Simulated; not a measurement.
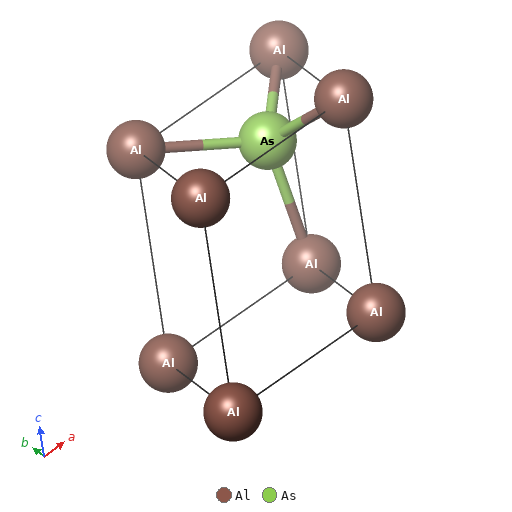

System: vacancy (removed As) in AlAs. The picture shows the cell.

Structure:
```
CELL_PARAMETERS angstrom
0.00000 2.86400 2.86400
2.86400 0.00000 2.86400
2.86400 2.86400 0.00000
ATOMIC_POSITIONS crystal
Al 0.00000 0.00000 0.00000
As 0.75000 0.75000 0.75000
```

Computed with an electronic-structure code: charge states of a point defect in a periodic supercell, each relaxed, energies over the elements' standard states with the Fermi level at the host's valence band top, point-charge and potential alignment terms added, no band filling term, levels over that top; plane waves with PAW datasets; energies extrapolated to zero smearing. Level: PBE, allowed.

| setting | value |
| --- | --- |
| host atoms in supercell | 32 |
| wave cutoff | 420 eV |
| k mesh | 2×2×2 |
| occupations | Gaussian |
| smearing width | 0.01 eV |
| k shift | (0.5, 0.5, 0.5) (mesh steps) |
| start displacement | 0 Å |
| defect kind | vacancy |
| removed element | As |
| added element | none |
| defect place | (0.75, 0.75, 0.75) (fraction of the host cell vector) |
| host gap | 1.504 eV |
| static dielectric xx yy zz | (11.56, 11.56, 11.56) |

Describe the result: the formation energy of each charge state against the Fermi level.

The stable charge changes at 0.98 eV (+1/0) and 1.34 eV (0/−1) above the valence band top. Of the charges run, the lowest is +1 at the valence band top, +1 at mid-gap and −1 at the conduction band bottom, 1.50 eV higher. With the Fermi level at mid-gap the formation energy is 3.9 eV against the elements' standard states.

```json
{"charge": "+3", "formation energy with the Fermi level at the valence band top (eV)": "3.24"}
{"charge": "+2", "formation energy with the Fermi level at the valence band top (eV)": "3.30"}
{"charge": "+1", "formation energy with the Fermi level at the valence band top (eV)": "3.18"}
{"charge": "0", "formation energy with the Fermi level at the valence band top (eV)": "4.16"}
{"charge": "-1", "formation energy with the Fermi level at the valence band top (eV)": "5.50"}
```

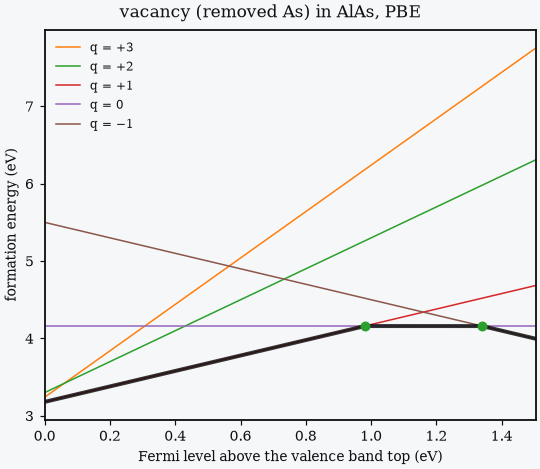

The thick line follows the lowest charge state; the axis spans the host's computed gap.

Note: a crossing between the sampled k points may be missed; charged cell in a neutralising background; coarse k mesh; fractional moment from partly filled bands; moments loosely converged; narrow smearing for a metal; potential alignment in doubt; small supercell; symmetry that the supercell leaves at the site kept.

Wall times: PBE single point (32 atoms), 13 s on 4 threads of Arm Neoverse V1; PBE relaxation (5 runs, 31 atoms), 40 s to 6.5 min each on 4 threads (processor not recorded). Launch command: `dft run input.yaml --threads 4 --pin off --max-ram 6144MiB --backend cpu --events-out ev --progress --plain --runs-dir out`. The times give a sense of scale, and aren't a controlled comparison. Some machines were shared, so the times are rough. The program was a development build.
